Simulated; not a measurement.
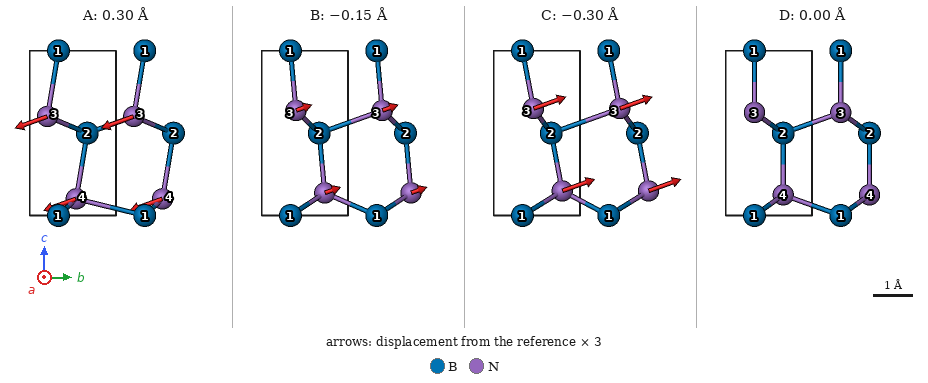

A scan of crystalline BN (P6_3mc): the whole N sublattice is shifted rigidly, towards the nearest copy of atom 2 (B) at 1.567 Å, all else fixed. A ball-and-stick model of the cell of the calculation, repeated 2 × 2 × 1 with one cell outlined, seen along the a axis. Red arrows: displacements from the reference.

Theory: DFT PBE, scalar-relativistic, plane waves, PAW. Set-up: plane-wave cutoff 420 eV; k-point mesh 12 × 12 × 6; occupations gaussian; smearing width 0.05 eV; no spin polarisation. Energies (free energies at the smearing named) are counted from the relaxed crystal.

**Rank the frames from lowest to highest energy.**

Lowest first: D (the displacement 0.00 Å, 0.00 eV/cell), B (the displacement −0.15 Å, 0.49 eV/cell), C (the displacement −0.30 Å, 1.73 eV/cell), A (the displacement 0.30 Å, 2.52 eV/cell). Over the whole scan: the lowest computed point lies at the displacement 0.00 Å (0.00 eV/cell). The end points stand at 1.73 eV/cell (−0.30 Å) and 2.52 eV/cell (0.30 Å). A fit over the points gives a curvature at zero of about 48 eV/Å² per cell. The well is lopsided: at ±0.3000 Å the energy is 1.5 times higher on the positive side. At the highest point the shortest interatomic distance is 1.27 Å, against 1.57 Å in the reference. The distortion takes the space group from P6_3mc to Cm.

Run times: 10 of the runs behind this (PBE single point; inputs of 4 atoms) took 1.5 to 10 s of wall time each (median 7.2 s), on 1 to 2 threads of Arm Neoverse V1 or Intel Xeon Platinum 8259CL (Skylake/Cascade Lake). Launch command of the longest: `dft run input.yaml --threads 1 --pin off --max-ram 2560MiB --backend cpu --events-out ev --progress --plain --runs-dir out`. The hosts were shared with other jobs. The program was a development build.
